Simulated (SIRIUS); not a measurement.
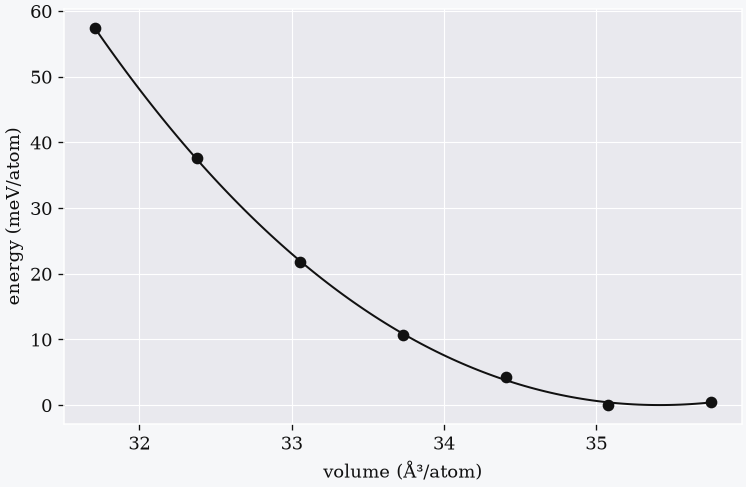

The plot gives the computed energy against volume.

Method: all-electron LAPW DFT, no spin polarisation; energies at scaled volumes of the given cell, shape and fractions fixed, counted from the fit's minimum, third-order Birch-Murnaghan fit (SIRIUS 7.12.0). Level: PBE.

For which of these solids was it computed?
A. TePb, Fm-3m (No. 225)
B. NbP, I4_1md (No. 109)
C. TlBr, Pm-3m (No. 221)

A, TePb: energy from 0.08 meV/atom to 57.43 meV/atom, V0 35.42 Å³/atom, B0 40.5 GPa. The others give: TlBr, energy from 0.03 meV/atom to 30.87 meV/atom, V0 33.25 Å³/atom, B0 20.8 GPa; NbP, energy from 0.32 meV/atom to 37.06 meV/atom, V0 16.01 Å³/atom, B0 190 GPa.

For NbP, limits of the calculation: the atomic fractions, and in a volume scan the shape, are frozen while scaling, which makes layered, chain and framework solids too stiff.

For TePb, limits of the calculation: spin-orbit coupling left out, heavy elements.

For TlBr, limits of the calculation: spin-orbit coupling left out, heavy elements.

Time and hardware: 3 timed runs behind this (PBE equation of state; inputs of 2 to 4 atoms) took 11 to 29 min of wall time each, on 1 to 2 threads of AMD EPYC 7R43 (Zen 3) or Arm Neoverse V1. The hosts were shared, so the times are rough.
